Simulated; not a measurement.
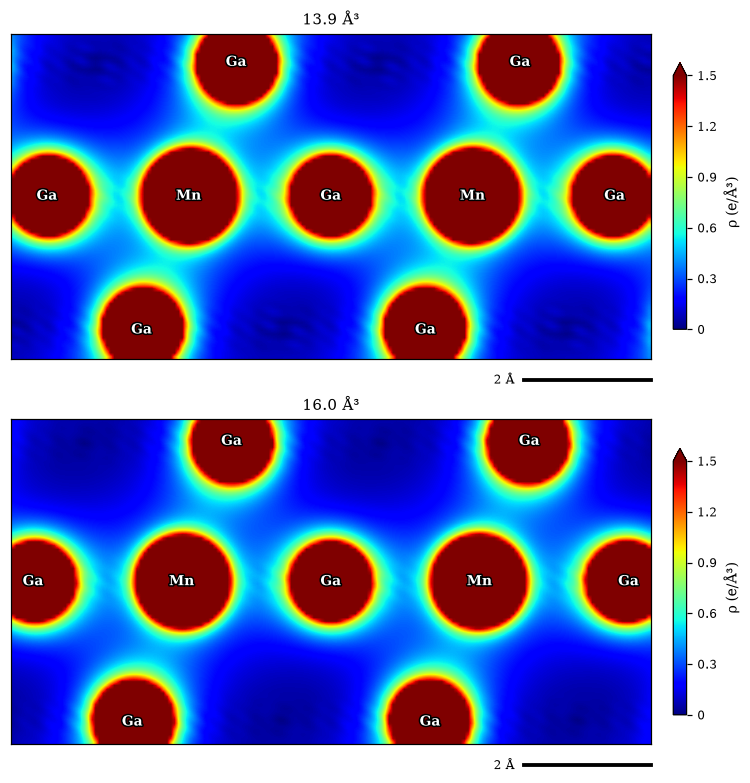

MnGa4. The valence electron density of cells scaled evenly to different volumes (given per atom above each panel), on the (011̄) plane of each (indices in the axes of the cell below), at one length scale and on one colour scale.

A structure from a database of computed crystals, not necessarily the ambient phase; spin-polarised.

These are results of an electronic-structure code, Kohn-Sham DFT of a periodic cell, PBEsol, built-in PAW, not measurements.

The largest cell:

```cif
data_structure
_symmetry_space_group_name_H-M 'P 1'
_symmetry_Int_Tables_number 1
_cell_length_a 4.7043
_cell_length_b 4.7043
_cell_length_c 4.7043
_cell_angle_alpha 109.471
_cell_angle_beta 109.471
_cell_angle_gamma 109.471
_cell_volume 80.14
loop_
_atom_site_label
_atom_site_type_symbol
_atom_site_fract_x
_atom_site_fract_y
_atom_site_fract_z
_atom_site_occupancy
Ga1 Ga 0.50000 0.50000 0.50000 1
Ga2 Ga 0.50000 0.00000 0.00000 1
Ga3 Ga 0.00000 0.50000 0.00000 1
Ga4 Ga 0.00000 0.00000 0.50000 1
Mn1 Mn 0.00000 0.00000 0.00000 1
```

| volume (Å³/atom) | Mn–Ga contact in the plane (Å) | ρ at its midpoint (e/Å³) | pressure (GPa) | largest moment (μB) | 
| --- | --- | --- | --- | --- |
| 13.89 | 2.242 | 0.546 | 30.0 | 0.36 | 
| 15.46 | 2.324 | ? | ? | ? | 
| 16.03 | 2.352 | 0.452 | 5.0 | 0.52 | 

Estimate the missing row, and compare with the calculation.

Over the known rows ln ρ falls by 1.72 per Å of Mn–Ga distance (the line through the two), which gives 0.474 e/Å³ at 2.324 Å; the calculation gives 0.474 e/Å³. For the pressure, a straight line in volume between the neighbouring rows gives 11.7 GPa; the calculation gives 10.0, lower because pressure rises ever faster on compression. For the largest moment, a straight line in volume between the neighbouring rows gives 0.48 μB; the calculation gives 0.48.

Timing: 3 timed runs behind this (PBEsol cell relaxation; inputs of 5 atoms) needed 74 s to 1.9 min of wall time each, on one thread of Intel Xeon at 2.3 GHz. Launch command: `dft run input.yaml --threads 1 --pin off --max-ram 3584MiB --backend cpu --events-out ev --progress --plain --runs-dir out`. The hosts were shared with other jobs. The program was a development build.
